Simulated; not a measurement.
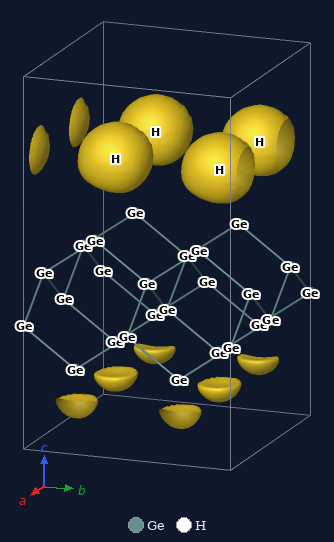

Ge4H (slab). Isosurface of the ELF at 0.8 (yellow), seen slightly off an axis. Core shells and regions of very low density are left out. Sticks mark near contacts.

A point of a scan over the structure, not its minimum; not relaxed (largest force 0.6 eV/Å); computed without spin polarisation; PAW files of the earlier set (soft_1).

Method: DFT PBE+D3(BJ), scalar-relativistic, plane waves, PAW.

In a PAW calculation such maps are meaningful between the atoms, not at the nuclei.

```yaml
crystal:
  lattice:
    - [4.03036, 0.00000, 0.00000]
    - [0.00000, 4.03036, 0.00000]
    - [0.00000, 0.00000, 21.64166]
  atoms:
    - { symbol: Ge, position: [0.00000, 0.50000, 0.18483] }
    - { symbol: Ge, position: [0.00000, 0.00000, 0.25067] }
    - { symbol: Ge, position: [0.50000, 0.00000, 0.31966] }
    - { symbol: Ge, position: [0.50000, 0.50000, 0.38544] }
    - { symbol: H, position: [0.62500, 0.75000, 0.53793] }
```

> Describe the localisation domains.

The surface consists of one region around a hydrogen nucleus and one lobe on Ge, pointing away from the bonds (lone pairs), counted in one cell of 5 atoms. Counts are for one cell; the picture repeats the cell along the surface.

Values along some short contacts:
Ge–Ge (2.47 Å): the ELF peaks at about 0.75 between the atoms. Ge–H (3.49 Å): the ELF climbs to about 1 towards the hydrogen.

Time and hardware: the PBE+D3(BJ) single point behind this (5 atoms in its input) took 40 s (wall time) on one thread of Arm Neoverse V2, with a peak memory of 0.53 GiB. Command: `dft run input.yaml --threads 1 --pin off --max-ram 3072MiB --backend cpu --events-out ev --progress --plain --runs-dir out`. The host was shared, and the program was a development build.
